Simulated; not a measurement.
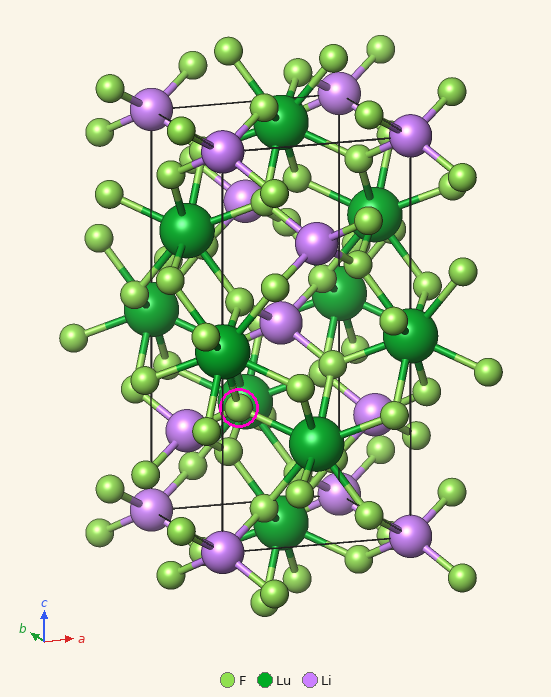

Shown here is a ball-and-stick view of the crystal, taken slightly off an axis. Thin lines show the drawn cell (a repeat of the simulation cell), with boundary atoms drawn in all their periodic places. Bonded atoms from the next cells complete the picture.

The lattice constants are a = 5.118 Å, b = 5.121 Å, c = 10.479 Å, α = 90.00°, β = 90.00°, γ = 90.09°.

Contacts drawn as bonds: F–Li up to 2.38 Å, F–Lu up to 2.77 Å (cut-off distances).

The composition is LiLuF4.

How is Lu coordinated?

Answer. Each Lu has eight F at about 2.2 to 2.3 Å.

One atom is circled. What is it, and what surrounds it?

Answer. It is a fluorine atom, bonded to two Lu and one Li in a distorted trigonal planar arrangement (about 2.2 to 2.3 Å to Lu, 1.9 Å to Li).

How far does the bonding extend?

Answer. The bonds build a three-dimensional framework.

The model was built from a structure based on an entry of the Materials Project. Cell shown after relaxation with DFT PBEsol, scalar-relativistic, plane waves, PAW.

The PBEsol cell relaxation behind this (12 atoms in its input) took 86 s of wall time on 8 threads of Arm Neoverse V1, with a peak memory of 1.1 GiB. Command: `dft run input.yaml --threads 8 --pin off --max-ram 14336MiB --backend cpu --events-out ev --progress --plain --runs-dir out`. The host was shared, and the program was a development build.
